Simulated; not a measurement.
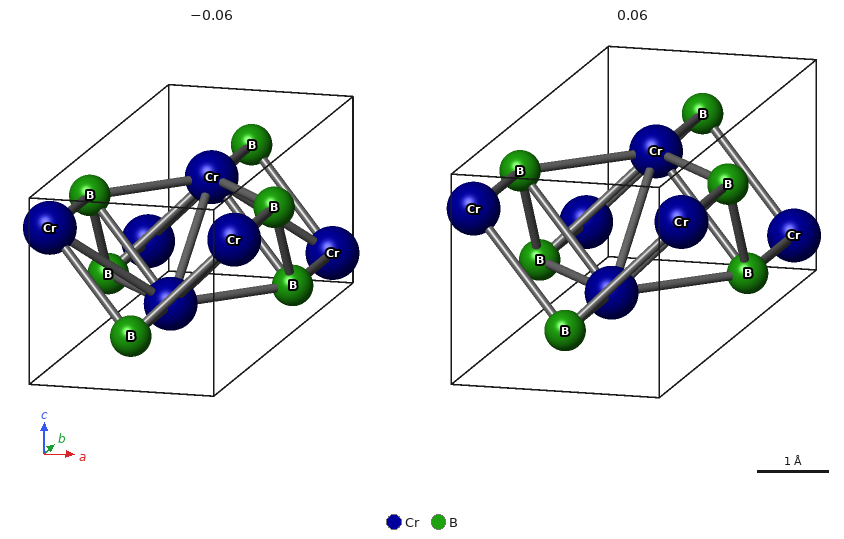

A crystal of CrB (set up in Cmcm), under equal strain along all axes (cell held, atoms relaxed), with energies (extrapolated to zero smearing) counted from the relaxed crystal, which is the row at zero. The picture shows the first and the last member. The picture is a ball-and-stick view of the cell of the calculation, seen slightly off an axis.

Computed with an electronic-structure code: DFT PBEsol, scalar-relativistic, plane waves, PAW. (plane-wave cutoff 420 eV; k-point mesh 12 × 6 × 12; occupations gaussian; smearing width 0.1 eV; no spin polarisation; atoms relaxed in a fixed cell; force threshold 0.008 eV/Å)

```tsv
strain	energy (meV/atom)	a (Å)	b (Å)
−0.06	319.60	2.720	7.307
−0.04	132.96	2.778	7.463
−0.02	?	?	?
0.0	0.00	2.893	7.773
0.02	27.65	2.951	7.929
0.04	103.63	3.009	8.084
0.06	218.77	3.067	8.240
```

Estimate the missing row from the others, and compare with the calculation.

A parabola through three neighbouring rows (−0.06, −0.04, 0.0) gives, with Lagrange weights, (−0.3333)(319.60) + (1.0000)(132.96) + (0.3333)(0.00) = 26.44 meV/atom. The calculation gives 31.09 meV/atom (a = 2.836 Å, b = 7.618 Å). The estimate is 4.65 meV/atom too low. From the first member to the last: Cr–Cr 2.439 → 2.811 Å, B–Cr 2.093 → 2.440 Å, Cr–Cr 2.720 → 3.067 Å.

The whole series:

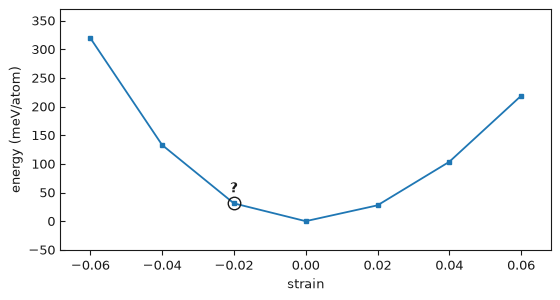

Each member starts from this one structure; whether another phase lies lower wasn't checked.

Limits of the set-up: an element that often carries a moment was run without spin polarisation.

Wall time of the runs with 8 atoms in the input, where recorded: PBEsol single point, 30 s; PBEsol relaxation (6 runs), 98 s to 2.4 min each. They ran on one thread of Arm Neoverse V1. Launch command: `dft run input.yaml --threads 1 --pin off --max-ram 2560MiB --backend cpu --events-out ev --progress --plain --runs-dir out`. This isn't a like-for-like benchmark. The hosts were shared, so the times are rough. The program was a development build.
